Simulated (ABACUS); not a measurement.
HfO₂: single-point calculation (part 3 of 3)

The same run, continued: HfO₂ (P2₁/c, 12 atoms in the cell); Kohn-Sham DFT of a periodic cell, PBE, PseudoDojo NC SR 0.4.1 PBE standard, no spin polarisation (ABACUS 3.10.1); cutoff 1142.88 eV, 5×5×5 k-mesh, fermi-dirac of 0.05 eV. The structure derives from an entry of the Crystallography Open Database.

Geometry of the input (Å; fractional positions):
```
5.1180  0.0000  0.0000
0.0000  5.1857  0.0000
-0.8587  0.0000  5.2139
Hf 0.2755  0.4603  0.7080
Hf 0.7245  0.9603  0.7920
Hf 0.7245  0.5397  0.2920
Hf 0.2755  0.0397  0.2080
O  0.0742  0.1684  0.8467
O  0.9258  0.6684  0.6533
O  0.9258  0.8316  0.1533
O  0.0742  0.3316  0.3467
O  0.4487  0.7419  0.9801
O  0.5513  0.2419  0.5199
O  0.5513  0.2581  0.0199
O  0.4487  0.7581  0.4801
```

### What the program printed, continued
```
 3/39 kpoint (Cartesian) = 0.078156 0.0000 0.012871 (3033 pws)
       1       -49.7062      0.0320000
       2       -49.6974      0.0320000
       3       -49.6953      0.0320000
       4       -49.6886      0.0320000
       5       -18.7106      0.0320000
       6       -18.6188      0.0320000
       7       -18.6087      0.0320000
       8       -18.5570      0.0320000
       9       -18.4822      0.0320000
      10       -18.4353      0.0320000
      11       -18.4190      0.0320000
      12       -18.3927      0.0320000
      13       -18.3236      0.0320000
      14       -18.3202      0.0320000
      15       -18.2862      0.0320000
      16       -18.2854      0.0320000
      17       -6.80439      0.0320000
      18       -5.82676      0.0320000
      19       -5.81703      0.0320000
      20       -5.81151      0.0320000
      21       -5.70673      0.0320000
      22       -5.22567      0.0320000
      23       -5.20988      0.0320000
      24       -5.12066      0.0320000
      25        5.18685      0.0320000
      26        5.70082      0.0320000
      27        6.23911      0.0320000
      28        6.28191      0.0320000
      29        6.33099      0.0320000
      30        6.41558      0.0320000
      31        7.15873      0.0320000
      32        7.21293      0.0320000
      33        7.45452      0.0320000
      34        7.79652      0.0320000
      35        7.97268      0.0320000
      36        8.43879      0.0320000
      37        8.45528      0.0320000
      38        8.55916      0.0320000
      39        8.99407      0.0320000
      40        9.23489      0.0320000
      41        9.32270      0.0320000
      42        9.38961      0.0320000
      43        9.42598      0.0320000
      44        9.85225      0.0320000
      45        10.0132      0.0320000
      46        10.1348      0.0320000
      47        10.1921      0.0320000
      48        10.6138      0.0320000
      49        14.9079    2.37372e-29
      50        15.8770    9.07350e-38
      51        15.9430    2.42182e-38
      52        16.0186    5.34448e-39
      53        16.5585    1.09167e-43
      54        16.7251    3.90550e-45
      55        16.7512    2.31481e-45
      56        17.2120    2.30108e-49
      57        17.9013    2.37261e-55
      58        17.9279    1.39230e-55

 4/39 kpoint (Cartesian) = 0.0000 0.038568 0.0000 (3038 pws)
       1       -49.7116      0.0320000
       2       -49.6967      0.0320000
       3       -49.6897      0.0320000
       4       -49.6895      0.0320000
       5       -18.7339      0.0320000
       6       -18.7084      0.0320000
       7       -18.6683      0.0320000
       8       -18.5137      0.0320000
       9       -18.4734      0.0320000
      10       -18.4091      0.0320000
      11       -18.4076      0.0320000
      12       -18.3709      0.0320000
      13       -18.3239      0.0320000
      14       -18.2968      0.0320000
      15       -18.2947      0.0320000
      16       -18.2155      0.0320000
      17       -7.13990      0.0320000
      18       -5.95068      0.0320000
      19       -5.75438      0.0320000
      20       -5.75271      0.0320000
      21       -5.42176      0.0320000
      22       -5.23455      0.0320000
      23       -5.18696      0.0320000
      24       -5.09777      0.0320000
      25        5.45992      0.0320000
      26        5.60498      0.0320000
      27        5.63128      0.0320000
      28        6.13686      0.0320000
      29        6.45803      0.0320000
      30        6.60526      0.0320000
      31        7.15796      0.0320000
      32        7.26321      0.0320000
      33        7.49829      0.0320000
      34        7.87499      0.0320000
      35        8.11155      0.0320000
      36        8.23450      0.0320000
      37        8.55979      0.0320000
      38        8.78031      0.0320000
      39        8.97671      0.0320000
      40        9.07674      0.0320000
      41        9.15902      0.0320000
      42        9.61294      0.0320000
      43        9.70073      0.0320000
      44        9.70268      0.0320000
      45        9.82235      0.0320000
      46        9.95947      0.0320000
      47        10.4668      0.0320000
      48        10.5607      0.0320000
      49        15.6137    1.75866e-35
      50        15.8992    5.81726e-38
      51        16.0276    4.46016e-39
      52        16.1167    7.50733e-40
      53        16.5032    3.30376e-43
      54        16.5703    8.63231e-44
      55        17.0117    1.26531e-47
      56        17.2676    7.56902e-50
      57        17.4032    5.03063e-51
      58        17.4574    1.70236e-51

 5/39 kpoint (Cartesian) = 0.039078 0.038568 0.0064357 (3032 pws)
       1       -49.7098      0.0640000
       2       -49.6968      0.0640000
       3       -49.6915      0.0640000
       4       -49.6894      0.0640000
       5       -18.7166      0.0640000
       6       -18.6845      0.0640000
       7       -18.6564      0.0640000
       8       -18.5392      0.0640000
       9       -18.4697      0.0640000
      10       -18.4151      0.0640000
      11       -18.4008      0.0640000
      12       -18.3788      0.0640000
      13       -18.3342      0.0640000
      14       -18.3032      0.0640000
      15       -18.2918      0.0640000
      16       -18.2357      0.0640000
      17       -7.00825      0.0640000
      18       -5.92470      0.0640000
      19       -5.77831      0.0640000
      20       -5.75996      0.0640000
      21       -5.45992      0.0640000
      22       -5.25708      0.0640000
      23       -5.21649      0.0640000
      24       -5.14017      0.0640000
      25        5.43633      0.0640000
      26        5.66093      0.0640000
      27        5.88361      0.0640000
      28        6.15374      0.0640000
      29        6.40932      0.0640000
      30        6.70828      0.0640000
      31        7.13174      0.0640000
      32        7.21508      0.0640000
      33        7.63788      0.0640000
      34        7.72569      0.0640000
      35        7.82450      0.0640000
      36        8.38295      0.0640000
      37        8.48404      0.0640000
      38        8.75233      0.0640000
      39        9.01033      0.0640000
      40        9.11832      0.0640000
      41        9.27971      0.0640000
      42        9.45862      0.0640000
      43        9.67555      0.0640000
      44        9.78022      0.0640000
      45        9.85156      0.0640000
      46        9.97690      0.0640000
      47        10.1728      0.0640000
      48        10.5132      0.0640000
      49        15.4094    2.09175e-33
      50        15.6893    7.75152e-36
      51        15.9841    2.13232e-38
      52        16.2290    1.59083e-40
      53        16.5019    6.77978e-43
      54        16.7779    2.71446e-45
      55        17.0343    1.61067e-47
      56        17.2161    4.23915e-49
      57        17.4132    8.23289e-51
      58        17.7090    2.21996e-53

 6/39 kpoint (Cartesian) = 0.078156 0.038568 0.012871 (3024 pws)
       1       -49.7052      0.0640000
       2       -49.6982      0.0640000
       3       -49.6946      0.0640000
       4       -49.6894      0.0640000
       5       -18.7016      0.0640000
       6       -18.6287      0.0640000
       7       -18.5974      0.0640000
       8       -18.5725      0.0640000
       9       -18.4964      0.0640000
      10       -18.4719      0.0640000
      11       -18.3864      0.0640000
      12       -18.3740      0.0640000
      13       -18.3401      0.0640000
      14       -18.3097      0.0640000
      15       -18.2955      0.0640000
      16       -18.2674      0.0640000
      17       -6.71823      0.0640000
      18       -5.88209      0.0640000
      19       -5.80057      0.0640000
      20       -5.78502      0.0640000
      21       -5.71467      0.0640000
      22       -5.29196      0.0640000
      23       -5.21674      0.0640000
      24       -5.14423      0.0640000
      25        5.38073      0.0640000
      26        5.81042      0.0640000
      27        6.20761      0.0640000
      28        6.40653      0.0640000
      29        6.44801      0.0640000
      30        6.66051      0.0640000
      31        6.97547      0.0640000
      32        7.27904      0.0640000
      33        7.38912      0.0640000
      34        7.68638      0.0640000
      35        8.11673      0.0640000
      36        8.24395      0.0640000
      37        8.48663      0.0640000
      38        8.60706      0.0640000
      39        8.82232      0.0640000
      40        9.03113      0.0640000
      41        9.14210      0.0640000
      42        9.52021      0.0640000
      43        9.56382      0.0640000
      44        9.72226      0.0640000
      45        9.91281      0.0640000
      46        10.0712      0.0640000
      47        10.0894      0.0640000
      48        10.4479      0.0640000
      49        15.0940    1.14857e-30
      50        15.6061    4.09047e-35
      51        16.0434    6.50901e-39
      52        16.1636    5.87719e-40
      53        16.5502    2.57939e-43
      54        16.7920    2.04823e-45
      55        16.9365    1.13839e-46
      56        17.1077    3.70899e-48
      57        17.4892    1.80212e-51
      58        17.7255    1.59557e-53

[... levels at 33 further k points ...]

------------------------------------------------------------------------------------------
 TOTAL-FORCE (eV/Angstrom)
------------------------------------------------------------------------------------------
                       Hf1         0.1051372428        -0.0206146142         0.0540737584
                       Hf2        -0.1051372428        -0.0206146142        -0.0540737584
                       Hf3        -0.1051372428         0.0206146142        -0.0540737584
                       Hf4         0.1051372428         0.0206146142         0.0540737584
                        O1        -0.3955725482        -0.1733043469        -0.1306894647
                        O2         0.3955725482        -0.1733043469         0.1306894647
                        O3         0.3955725482         0.1733043469         0.1306894647
                        O4        -0.3955725482         0.1733043469        -0.1306894647
                        O5        -0.1195757213         0.0253917247        -0.0880643977
                        O6         0.1195757213         0.0253917247         0.0880643977
                        O7         0.1195757213        -0.0253917247         0.0880643977
                        O8        -0.1195757213        -0.0253917247        -0.0880643977
------------------------------------------------------------------------------------------

----------------------------------------------------------------
 TOTAL-STRESS (KBAR)
----------------------------------------------------------------
        33.1883346338         0.0000000000         3.7374012329
         0.0000000000        26.5580527390         0.0000000000
         3.7374012329         0.0000000000        40.9738390067
----------------------------------------------------------------
 TOTAL-PRESSURE: 33.573409 KBAR

 --------------------------------------------
 !FINAL_ETOT_IS -9765.1091396198153234 eV
 --------------------------------------------
```

### Standard output
```
ABACUS v3.10.1

               Atomic-orbital Based Ab-initio Computation at UStc

%%%%%%%%%%%%%%%%%%%%%%%%%%%%%%%%%%%%%%%%%%%%%%%%%%%%%%%%%%%%%%%%%%%%%%%%%%%%%%%%%%%%%%%%%%%%%%%%%%%%%%%%%
 Warning: the number of valence electrons in pseudopotential > 4 for Hf: [Xe] 4f14 5d2 6s2
 Pseudopotentials with additional electrons can yield (more) accurate outcomes, but may be less efficient.
 If you're confident that your chosen pseudopotential is appropriate, you can safely ignore this warning.
%%%%%%%%%%%%%%%%%%%%%%%%%%%%%%%%%%%%%%%%%%%%%%%%%%%%%%%%%%%%%%%%%%%%%%%%%%%%%%%%%%%%%%%%%%%%%%%%%%%%%%%%%

 UNIFORM GRID DIM        : 60 * 60 * 60
 UNIFORM GRID DIM(BIG)   : 60 * 60 * 60
 ---------------------------------------------------------
 Self-consistent calculations for electrons
 ---------------------------------------------------------
 SPIN    KPOINTS         PROCESSORS  THREADS
 1       39              4           4
 ---------------------------------------------------------
 Use plane wave basis
 ---------------------------------------------------------
 ELEMENT NATOM       XC
 Hf      4
 O       8
 ---------------------------------------------------------
 Initial plane wave basis and FFT box
 ---------------------------------------------------------
 -------------------------------------------
 SELF-CONSISTENT :
 -------------------------------------------
 START CHARGE      : atomic
 ITER       ETOT/eV          EDIFF/eV         DRHO
 DA1     -9.74244161e+03   0.00000000e+00   4.0007e+00
 DA2     -9.75382458e+03  -1.13829673e+01   3.8225e+00
 DA3     -9.76472178e+03  -1.08971958e+01   4.7753e-02
 DA4     -9.76506924e+03  -3.47461043e-01   1.7967e-02
 DA5     -9.76510617e+03  -3.69327141e-02   6.9732e-04
 DA6     -9.76510902e+03  -2.85311729e-03   2.6549e-05
 DA7     -9.76510913e+03  -1.08516398e-04   2.3456e-06
 DA8     -9.76510914e+03  -6.94763073e-06   1.9824e-07
 DA9     -9.76510914e+03  -8.12767899e-07   1.6308e-08
 DA10    -9.76510914e+03  -5.87625058e-08   2.8051e-09
----------------------------------------------------------------
 TOTAL-STRESS (KBAR)
----------------------------------------------------------------
        33.1883346338         0.0000000000         3.7374012329
         0.0000000000        26.5580527390         0.0000000000
         3.7374012329         0.0000000000        40.9738390067
----------------------------------------------------------------
 TOTAL-PRESSURE: 33.573409 KBAR
```

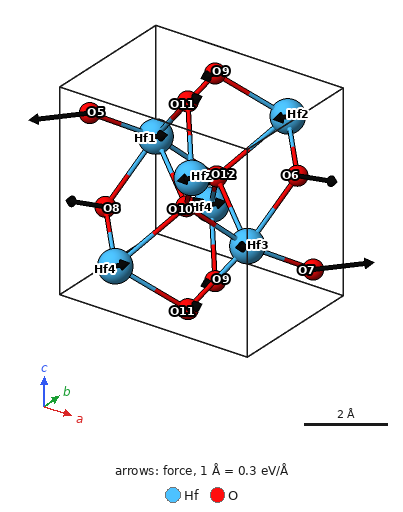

Forces on the atoms as black arrows (ball-and-stick view of the cell of the calculation, seen slightly off an axis; atoms are numbered from 1 in the order of the input). The largest act on O5, O6, O7, O8 (0.45 eV/Å); O9, O10, O11, O12 (0.15 eV/Å). The geometry is not a stationary point of this energy.

### Summary

- outcome: converged
- space group (tolerance 0.01 Å): P2₁/c (14)
- electrons treated: 96
- free energy: −9765.1091 eV
- Fermi energy: 11.784 eV
- gap on the k-point mesh: 4.21 eV
- pressure: 3.36 GPa
- largest force (length of the vector): 0.451 eV/Å

### Remarks

Spin–orbit coupling is left out, which matters for Hf.

Hardware used: 4 MPI ranks of Intel Xeon Platinum 8259CL (Skylake/Cascade Lake). The host was shared with other jobs.
